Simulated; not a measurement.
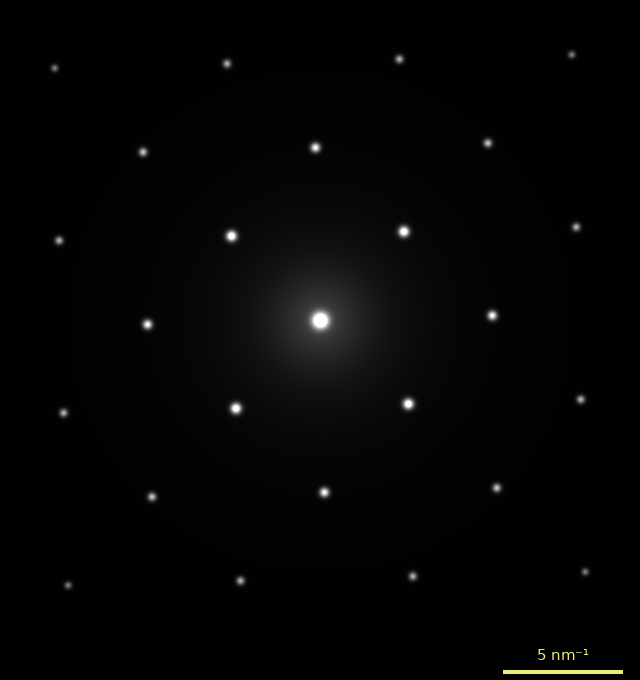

The pattern is a kinematic simulation for 80 kV electrons (no multiple scattering; isotropic B = 0.5 Å²).

Candidate phases (model or computed cells):
A. Ir, space group P6_3/mmc (No. 194), a = 2.738 Å, c = 8.952 Å (hexagonal axes)
B. Ir, space group Pm-3m (No. 221), a = 2.62 Å
C. Ir, space group Fm-3m (No. 225), a = 3.888 Å

Q: Identify the phase and the zone axis.

A: Candidate C (Ir), along [001] or an equivalent direction. The spots form a square net with both shortest vectors at d = 1.94 Å, 90.0° apart. They index as 2 0 0 and 0 2 0; no zone of the other candidates with indices up to 3 has this net.

Run times: 3 timed runs behind this needed 1.2 to 58 s of wall time each, on 2 to 4 threads of Arm Neoverse V2 or Intel Xeon Platinum 8259CL (Skylake/Cascade Lake), where recorded. Some shared hosts; development build.
